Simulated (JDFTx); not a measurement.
# Geometry relaxation, with input and output: MoSi$_{2}$ (part 2 of 2)

Continued. System: MoSi$_{2}$ (I4/mmm, 3 atoms in the cell). Method: Kohn-Sham DFT of a periodic cell, RPBE, PseudoDojo-SR-PBE-0.5-standard, no spin polarisation (JDFTx 1.7.0 (patched build)); cutoff 1088.45 eV, 8×8×8 k-mesh, fermi-dirac of 0.05 eV. The structure derives from an entry of the Crystallography Open Database.

Geometry of the input (Å; fractional positions):
```
-1.6000  1.6000  3.9305
1.6000  -1.6000  3.9305
1.6000  1.6000  -3.9305
Mo 0.0000  0.0000  0.0000
Si 0.6670  0.6670  0.0000
Si 0.3330  0.3330  0.0000
```

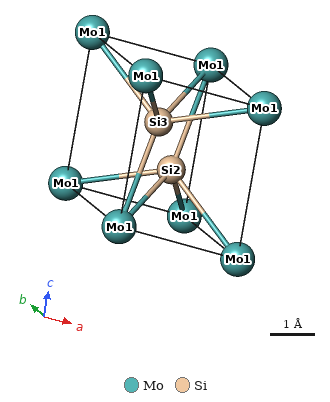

The geometry at step 3 of the log (ball-and-stick view of the reduced cell, seen slightly off an axis; atoms are numbered from 1 in the order of the input).

The program's output, continued
```
-------- Electronic minimization -----------
Will mix electronic density at each iteration.
	FillingsUpdate:  mu: +0.580138905  nElectrons: 22.000000
	FillingsUpdate:  mu: +0.577398037  nElectrons: 22.000000
SCF: Cycle:  0   F: -76.417639752313562   dF: -5.023e-06   |Residual|: 2.278e-03   |deigs|: 2.515e-05
	FillingsUpdate:  mu: +0.577708416  nElectrons: 22.000000
SCF: Cycle:  1   F: -76.417659683942034   dF: -1.993e-05   |Residual|: 9.459e-04   |deigs|: 6.053e-04
	FillingsUpdate:  mu: +0.577616589  nElectrons: 22.000000
SCF: Cycle:  2   F: -76.417661611928466   dF: -1.928e-06   |Residual|: 2.838e-04   |deigs|: 1.639e-04
	FillingsUpdate:  mu: +0.577601043  nElectrons: 22.000000
SCF: Cycle:  3   F: -76.417661819125200   dF: -2.072e-07   |Residual|: 7.410e-05   |deigs|: 3.104e-05
	FillingsUpdate:  mu: +0.577607960  nElectrons: 22.000000
SCF: Cycle:  4   F: -76.417661838298997   dF: -1.917e-08   |Residual|: 3.418e-05   |deigs|: 1.252e-05
	FillingsUpdate:  mu: +0.577611023  nElectrons: 22.000000
SCF: Cycle:  5   F: -76.417661839948408   dF: -1.649e-09   |Residual|: 2.137e-05   |deigs|: 5.876e-06
	FillingsUpdate:  mu: +0.577609044  nElectrons: 22.000000
SCF: Cycle:  6   F: -76.417661842138912   dF: -2.191e-09   |Residual|: 4.241e-06   |deigs|: 4.141e-06
	FillingsUpdate:  mu: +0.577608932  nElectrons: 22.000000
SCF: Cycle:  7   F: -76.417661842352516   dF: -2.136e-10   |Residual|: 2.453e-06   |deigs|: 1.266e-06
	FillingsUpdate:  mu: +0.577608761  nElectrons: 22.000000
SCF: Cycle:  8   F: -76.417661842450229   dF: -9.771e-11   |Residual|: 1.282e-06   |deigs|: 1.705e-06
SCF: Converged (|Delta E|<1.000000e-09 for 2 iters).

Setting wave functions to eigenvectors of Hamiltonian
# Lattice vectors:
R =
[     -3.04495      3.04495      3.04495  ]
[      3.04495     -3.04495      3.04495  ]
[      7.45257      7.45257     -7.45257  ]
unit cell volume = 276.392

# Strain tensor in Cartesian coordinates:
[   0.00707297            0            0  ]
[            0   0.00707297            0  ]
[            0            0   0.00336564  ]

# Stress tensor in Cartesian coordinates [Eh/a0^3]:
[ -1.43067e-05            0            0  ]
[            0 -1.43067e-05            0  ]
[            0            0 -1.49097e-06  ]

# Ionic positions in cartesian coordinates:
ion Mo   0.000000000000000   0.000000000000000   0.000000000033446 1
ion Si   0.000000000000000  -0.000000000000000   9.912468024994725 1
ion Si   0.000000000000000  -0.000000000000000   4.992666111399384 1

# Forces in Cartesian coordinates:
force Mo  -0.000000000000000   0.000000000000000   0.000000000000000 1
force Si  -0.000000000000000  -0.000000000000000  -0.000386292342240 1
force Si  -0.000000000000000   0.000000000000000   0.000386292342240 1

# Energy components:
   Eewald =      -62.3529421560613528
       EH =       15.1668804715618908
     Eloc =      -53.3700612698498347
      Enl =        9.6614639441384451
      Exc =      -13.5826151406940792
 Exc_core =        2.3929546922748521
       KE =       25.6667050658503086
-------------------------------------
     Etot =      -76.4176143927797540
       TS =        0.0000474496704704
-------------------------------------
        F =      -76.4176618424502294

LatticeMinimize: Iter:   3  F: -76.417661842450229  |grad|_K:  1.024e-03  alpha:  1.000e+00  linmin: -4.617e-01

#--- Lowdin population analysis ---
# oxidation-state Mo -0.096
# oxidation-state Si +0.146 +0.146

-------- Electronic minimization -----------
Will mix electronic density at each iteration.
	FillingsUpdate:  mu: +0.577608761  nElectrons: 22.000000
	FillingsUpdate:  mu: +0.576859315  nElectrons: 22.000000
SCF: Cycle:  0   F: -76.417663352306249   dF: -6.432e-07   |Residual|: 7.012e-04   |deigs|: 1.473e-06
	FillingsUpdate:  mu: +0.576952047  nElectrons: 22.000000
SCF: Cycle:  1   F: -76.417665399485912   dF: -2.047e-06   |Residual|: 2.654e-04   |deigs|: 1.813e-04
	FillingsUpdate:  mu: +0.576927054  nElectrons: 22.000000
SCF: Cycle:  2   F: -76.417665540717650   dF: -1.412e-07   |Residual|: 9.677e-05   |deigs|: 4.443e-05
	FillingsUpdate:  mu: +0.576923253  nElectrons: 22.000000
SCF: Cycle:  3   F: -76.417665567986973   dF: -2.727e-08   |Residual|: 2.052e-05   |deigs|: 9.083e-06
	FillingsUpdate:  mu: +0.576925094  nElectrons: 22.000000
SCF: Cycle:  4   F: -76.417665570309097   dF: -2.322e-09   |Residual|: 1.014e-05   |deigs|: 3.331e-06
	FillingsUpdate:  mu: +0.576925358  nElectrons: 22.000000
SCF: Cycle:  5   F: -76.417665570831389   dF: -5.223e-10   |Residual|: 4.375e-06   |deigs|: 8.377e-07
	FillingsUpdate:  mu: +0.576924952  nElectrons: 22.000000
SCF: Cycle:  6   F: -76.417665571052694   dF: -2.213e-10   |Residual|: 1.471e-06   |deigs|: 9.893e-07
SCF: Converged (|Delta E|<1.000000e-09 for 2 iters).

Setting wave functions to eigenvectors of Hamiltonian
# Lattice vectors:
R =
[     -3.04659      3.04659      3.04659  ]
[      3.04659     -3.04659      3.04659  ]
[      7.45177      7.45177     -7.45177  ]
unit cell volume = 276.661

# Strain tensor in Cartesian coordinates:
[   0.00761652            0            0  ]
[            0   0.00761652            0  ]
[            0            0   0.00325879  ]

# Stress tensor in Cartesian coordinates [Eh/a0^3]:
[ -5.81048e-06            0            0  ]
[            0 -5.81048e-06            0  ]
[            0            0 -8.86023e-07  ]

# Ionic positions in cartesian coordinates:
ion Mo   0.000000000000000   0.000000000000000   0.000000000033442 1
ion Si   0.000000000000000  -0.000000000000000   9.909946806085804 1
ion Si  -0.000000000000000   0.000000000000000   4.993600023629202 1

# Forces in Cartesian coordinates:
force Mo  -0.000000000000000   0.000000000000000   0.000000000000000 1
force Si  -0.000000000000000   0.000000000000000  -0.000129813713581 1
force Si   0.000000000000000  -0.000000000000000   0.000129813713581 1

# Energy components:
   Eewald =      -62.3323430100193931
       EH =       15.1735264086007682
     Eloc =      -53.3951568925010633
      Enl =        9.6611653896763112
      Exc =      -13.5813834592992411
 Exc_core =        2.3929546867762910
       KE =       25.6636181635635161
-------------------------------------
     Etot =      -76.4176187132028133
       TS =        0.0000468578498816
-------------------------------------
        F =      -76.4176655710526944

LatticeMinimize: Iter:   4  F: -76.417665571052694  |grad|_K:  3.980e-04  alpha:  1.000e+00  linmin: -4.119e-01

#--- Lowdin population analysis ---
# oxidation-state Mo -0.095
# oxidation-state Si +0.145 +0.145

-------- Electronic minimization -----------
Will mix electronic density at each iteration.
	FillingsUpdate:  mu: +0.576924952  nElectrons: 22.000000
	FillingsUpdate:  mu: +0.576580340  nElectrons: 22.000000
SCF: Cycle:  0   F: -76.417665866375799   dF: -1.612e-07   |Residual|: 2.566e-04   |deigs|: 6.986e-07
	FillingsUpdate:  mu: +0.576615247  nElectrons: 22.000000
SCF: Cycle:  1   F: -76.417666139666181   dF: -2.733e-07   |Residual|: 9.317e-05   |deigs|: 6.784e-05
	FillingsUpdate:  mu: +0.576606393  nElectrons: 22.000000
SCF: Cycle:  2   F: -76.417666158449308   dF: -1.878e-08   |Residual|: 3.309e-05   |deigs|: 1.581e-05
	FillingsUpdate:  mu: +0.576605244  nElectrons: 22.000000
SCF: Cycle:  3   F: -76.417666161598476   dF: -3.149e-09   |Residual|: 6.626e-06   |deigs|: 2.872e-06
	FillingsUpdate:  mu: +0.576605793  nElectrons: 22.000000
SCF: Cycle:  4   F: -76.417666161930100   dF: -3.316e-10   |Residual|: 3.545e-06   |deigs|: 1.162e-06
	FillingsUpdate:  mu: +0.576605925  nElectrons: 22.000000
SCF: Cycle:  5   F: -76.417666162019330   dF: -8.923e-11   |Residual|: 1.445e-06   |deigs|: 7.474e-07
SCF: Converged (|Delta E|<1.000000e-09 for 2 iters).

Setting wave functions to eigenvectors of Hamiltonian
# Lattice vectors:
R =
[     -3.04731      3.04731      3.04731  ]
[      3.04731     -3.04731      3.04731  ]
[      7.45167      7.45167     -7.45167  ]
unit cell volume = 276.787

# Strain tensor in Cartesian coordinates:
[   0.00785282            0            0  ]
[            0   0.00785282            0  ]
[            0            0   0.00324502  ]

# Stress tensor in Cartesian coordinates [Eh/a0^3]:
[ -2.03547e-06            0            0  ]
[            0 -2.03547e-06            0  ]
[            0            0 -4.31523e-08  ]

# Ionic positions in cartesian coordinates:
ion Mo   0.000000000000000   0.000000000000000   0.000000000033442 1
ion Si  -0.000000000000000   0.000000000000000   9.909351255766738 1
ion Si   0.000000000000000  -0.000000000000000   4.993990990070784 1

# Forces in Cartesian coordinates:
force Mo   0.000000000000000  -0.000000000000000   0.000000000000000 1
force Si   0.000000000000000  -0.000000000000000  -0.000054644904044 1
force Si  -0.000000000000000   0.000000000000000   0.000054644904044 1

# Energy components:
   Eewald =      -62.3228945235857879
       EH =       15.1764794280641695
     Eloc =      -53.4065128536657454
      Enl =        9.6610149134076160
      Exc =      -13.5807928486207530
 Exc_core =        2.3929546845173166
       KE =       25.6621317202093913
-------------------------------------
     Etot =      -76.4176194796738031
       TS =        0.0000466823455287
-------------------------------------
        F =      -76.4176661620193300

LatticeMinimize: Iter:   5  F: -76.417666162019330  |grad|_K:  1.453e-04  alpha:  1.000e+00  linmin: -5.380e-01

#--- Lowdin population analysis ---
# oxidation-state Mo -0.095
# oxidation-state Si +0.145 +0.145

-------- Electronic minimization -----------
Will mix electronic density at each iteration.
	FillingsUpdate:  mu: +0.576605925  nElectrons: 22.000000
	FillingsUpdate:  mu: +0.576511755  nElectrons: 22.000000
SCF: Cycle:  0   F: -76.417666196683697   dF: -1.454e-08   |Residual|: 8.545e-05   |deigs|: 5.899e-07
	FillingsUpdate:  mu: +0.576523026  nElectrons: 22.000000
SCF: Cycle:  1   F: -76.417666232216419   dF: -3.553e-08   |Residual|: 3.141e-05   |deigs|: 2.190e-05
	FillingsUpdate:  mu: +0.576520654  nElectrons: 22.000000
SCF: Cycle:  2   F: -76.417666234104615   dF: -1.888e-09   |Residual|: 1.337e-05   |deigs|: 4.185e-06
	FillingsUpdate:  mu: +0.576520649  nElectrons: 22.000000
SCF: Cycle:  3   F: -76.417666234603715   dF: -4.991e-10   |Residual|: 2.414e-06   |deigs|: 1.262e-06
	FillingsUpdate:  mu: +0.576520558  nElectrons: 22.000000
SCF: Cycle:  4   F: -76.417666234644699   dF: -4.098e-11   |Residual|: 1.383e-06   |deigs|: 7.145e-07
SCF: Converged (|Delta E|<1.000000e-09 for 2 iters).

Setting wave functions to eigenvectors of Hamiltonian
# Lattice vectors:
R =
[     -3.04753      3.04753      3.04753  ]
[      3.04753     -3.04753      3.04753  ]
[      7.45147      7.45147     -7.45147  ]
unit cell volume = 276.82

# Strain tensor in Cartesian coordinates:
[   0.00792665            0            0  ]
[            0   0.00792665            0  ]
[            0            0   0.00321833  ]

# Stress tensor in Cartesian coordinates [Eh/a0^3]:
[ -8.62423e-07            0            0  ]
[            0 -8.62423e-07            0  ]
[            0            0 -9.91825e-08  ]

# Ionic positions in cartesian coordinates:
ion Mo   0.000000000000000   0.000000000000000   0.000000000033441 1
ion Si  -0.000000000000000   0.000000000000000   9.908895151196068 1
ion Si   0.000000000000000  -0.000000000000000   4.994050669401184 1

# Forces in Cartesian coordinates:
force Mo   0.000000000000000  -0.000000000000000   0.000000000000000 1
force Si  -0.000000000000000  -0.000000000000000  -0.000020956528181 1
force Si   0.000000000000000  -0.000000000000000   0.000020956528181 1

# Energy components:
   Eewald =      -62.3203960118231919
       EH =       15.1772682254068201
     Eloc =      -53.4095541482341147
      Enl =        9.6609820221290246
      Exc =      -13.5806456265296394
 Exc_core =        2.3929546839219702
       KE =       25.6617712220798566
-------------------------------------
     Etot =      -76.4176196330492701
       TS =        0.0000466015954338
-------------------------------------
        F =      -76.4176662346446989

LatticeMinimize: Iter:   6  F: -76.417666234644699  |grad|_K:  6.012e-05  alpha:  1.000e+00  linmin: -4.254e-01
LatticeMinimize: Converged (|Delta F|<1.000000e-06 for 2 iters).

#--- Lowdin population analysis ---
# oxidation-state Mo -0.095
# oxidation-state Si +0.145 +0.145

Dumping 'run.eigStats' ...
	eMin: -1.656278 at state 0 ( [ +0.000000 +0.000000 +0.000000 ] spin 0 )
	HOMO: +0.569022 at state 57 ( [ +0.375000 -0.375000 +0.500000 ] spin 0 )
	mu  : +0.576521
	LUMO: +0.578227 at state 55 ( [ +0.375000 +0.500000 +0.500000 ] spin 0 )
	eMax: +0.876647 at state 58 ( [ +0.500000 +0.500000 +0.500000 ] spin 0 )
	HOMO-LUMO gap: +0.009205
	Optical gap  : +0.014913 at state 55 ( [ +0.375000 +0.500000 +0.500000 ] spin 0 )
Done!
```

Trajectory as extended XYZ (Å, eV, eV/Å), 7 frames, from step=0 to step=6
```
3
Lattice="-1.6000 1.6000 3.9305 1.6000 -1.6000 3.9305 1.6000 1.6000 -3.9305" Properties=species:S:1:pos:R:3:forces:R:3 step=0 energy=-2079.41664
Mo    0.0000    0.0000    0.0000    0.0000   0.0000   0.0000
Si    0.0000    0.0000    5.2433    0.0000   0.0000  -0.2803
Si    0.0000    0.0000    2.6177    0.0000   0.0000   0.2803
3
Lattice="-1.6015 1.6015 3.9328 1.6015 -1.6015 3.9328 1.6015 1.6015 -3.9328" Properties=species:S:1:pos:R:3:forces:R:3 step=1 energy=-2079.42030
Mo    0.0000    0.0000    0.0000    0.0000   0.0000   0.0000
Si    0.0000    0.0000    5.2435    0.0000   0.0000  -0.2298
Si    0.0000    0.0000    2.6222    0.0000   0.0000   0.2298
3
Lattice="-1.6087 1.6087 3.9422 1.6087 -1.6087 3.9422 1.6087 1.6087 -3.9422" Properties=species:S:1:pos:R:3:forces:R:3 step=2 energy=-2079.42963
Mo    0.0000    0.0000    0.0000    0.0000   0.0000   0.0000
Si    0.0000    0.0000    5.2456    0.0000   0.0000  -0.0543
Si    0.0000    0.0000    2.6388    0.0000   0.0000   0.0543
3
Lattice="-1.6113 1.6113 3.9437 1.6113 -1.6113 3.9437 1.6113 1.6113 -3.9437" Properties=species:S:1:pos:R:3:forces:R:3 step=3 energy=-2079.43051
Mo    0.0000    0.0000    0.0000    0.0000   0.0000   0.0000
Si    0.0000    0.0000    5.2455    0.0000   0.0000  -0.0199
Si    0.0000    0.0000    2.6420    0.0000   0.0000   0.0199
3
Lattice="-1.6122 1.6122 3.9433 1.6122 -1.6122 3.9433 1.6122 1.6122 -3.9433" Properties=species:S:1:pos:R:3:forces:R:3 step=4 energy=-2079.43061
Mo    0.0000    0.0000    0.0000    0.0000   0.0000   0.0000
Si    0.0000    0.0000    5.2441    0.0000   0.0000  -0.0067
Si    0.0000    0.0000    2.6425    0.0000   0.0000   0.0067
3
Lattice="-1.6126 1.6126 3.9433 1.6126 -1.6126 3.9433 1.6126 1.6126 -3.9433" Properties=species:S:1:pos:R:3:forces:R:3 step=5 energy=-2079.43063
Mo    0.0000    0.0000    0.0000    0.0000   0.0000   0.0000
Si    0.0000    0.0000    5.2438    0.0000   0.0000  -0.0028
Si    0.0000    0.0000    2.6427    0.0000   0.0000   0.0028
3
Lattice="-1.6127 1.6127 3.9431 1.6127 -1.6127 3.9431 1.6127 1.6127 -3.9431" Properties=species:S:1:pos:R:3:forces:R:3 step=6 energy=-2079.43063
Mo    0.0000    0.0000    0.0000    0.0000   0.0000   0.0000
Si    0.0000    0.0000    5.2436    0.0000   0.0000  -0.0011
Si    0.0000    0.0000    2.6427    0.0000   0.0000   0.0011
```

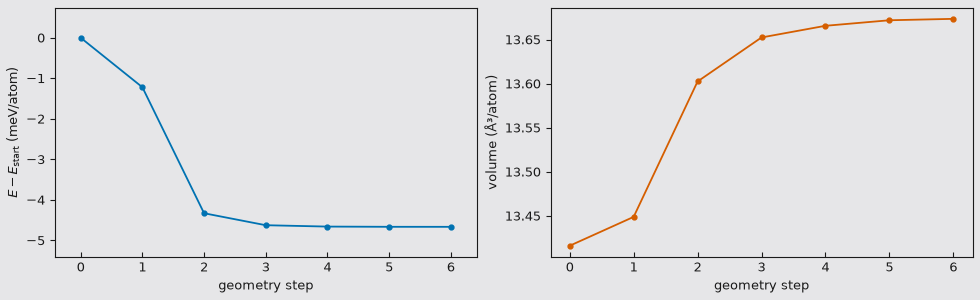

Progress of the relaxation, step by step (steps are counted from 0).

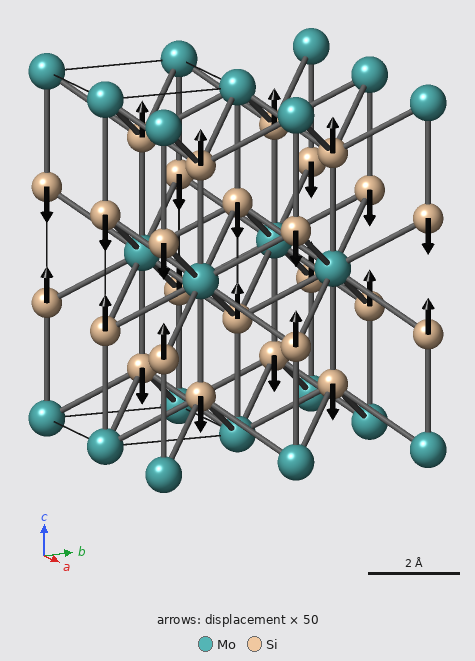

The starting structure with the displacements (without the part carried along by the change of the cell) as black arrows, magnified 50 times (ball-and-stick view of the cell 2 times as large as that of the calculation, set on its symmetry axes, repeated 2 × 2 × 1, seen slightly off an axis). Over 6 geometry steps the energy falls by 4.7 meV per atom. Largest force component: 0.28 eV/Å at the start, 0.0011 eV/Å at the end. The largest moves relative to the cell, 0.017 Å, are those of Si2 and Si3. Mo stays in place. Cell: a = b 3.200 → 3.225 Å (+0.8 %), c 7.861 → 7.886 Å (+0.3 %). Volume +1.9 %. Among the contacts that change: Mo1–Si2 2.618 → 2.643 Å. The space group stays I4/mmm (No. 139). (Atoms are counted from 1 in the order of the input.)

The command was `jdftx -c 1 -i Si2Mo.in -o Si2Mo.out`.
